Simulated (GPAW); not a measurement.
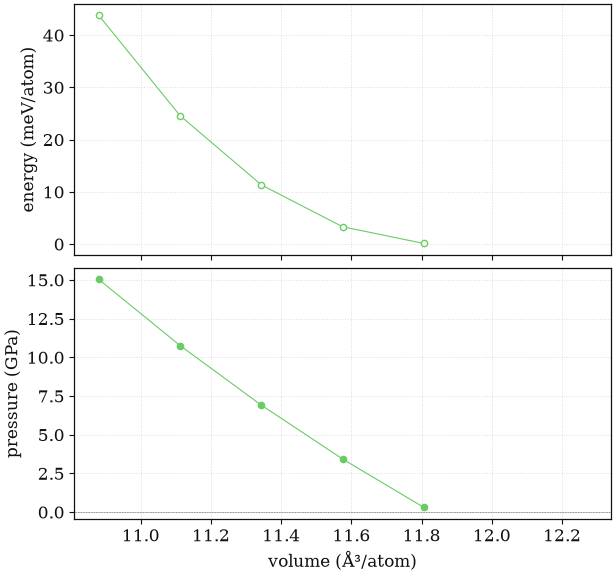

The picture above shows the energy and pressure against volume for CoO, space group P6_3mc (No. 186).

Starting cell:
```xyz
4
Lattice="3.1976 0.0000 0.0000 -1.5988 2.7692 0.0000 0.0000 0.0000 5.2287" Properties=species:S:1:pos:R:3 pbc="T T T"
Co    0.0000    1.8462    2.6319
Co    0.0000    0.0000    0.0182
O     0.0000    1.8462    4.5571
O     0.0000    0.0000    1.9430
```

Method: PAW DFT in plane waves, on a grid or in atomic orbitals, collinear spins; energies at scaled volumes of the given cell, shape and fractions fixed, counted from the fit's minimum, third-order Birch-Murnaghan fit (GPAW 26.7.0). Level: r2SCAN, collinear spin.

```csv
setting,value
k mesh,6×6×4
occupations,Fermi–Dirac
smearing width,0.05 eV
potentials,GPAW PAW data sets (gpaw data 1.2.1)
wave cutoff,800 eV
program settings,basis pw
```

The points at volume 12.04 Å³/atom and 12.27 Å³/atom are left out of the plot. What values does the calculation give there?

| volume (Å³/atom) | energy (meV/atom) | pressure (GPa) |
| --- | --- | --- |
| 12.04 | 1.19 | −2.55 |
| 12.27 | 6.26 | −5.11 |

Keep in mind: the fit and the printed pressures don't fully agree, or the minimum lies near the end of the range; shape and atomic fractions are frozen while scaling, which makes layered, chain and framework solids too stiff.

Cost: the r2SCAN equation of state behind this (4 atoms in its input) took 12 min of wall time on 4 MPI ranks of Arm Neoverse V1. The host was shared with other jobs, which can slow a run.
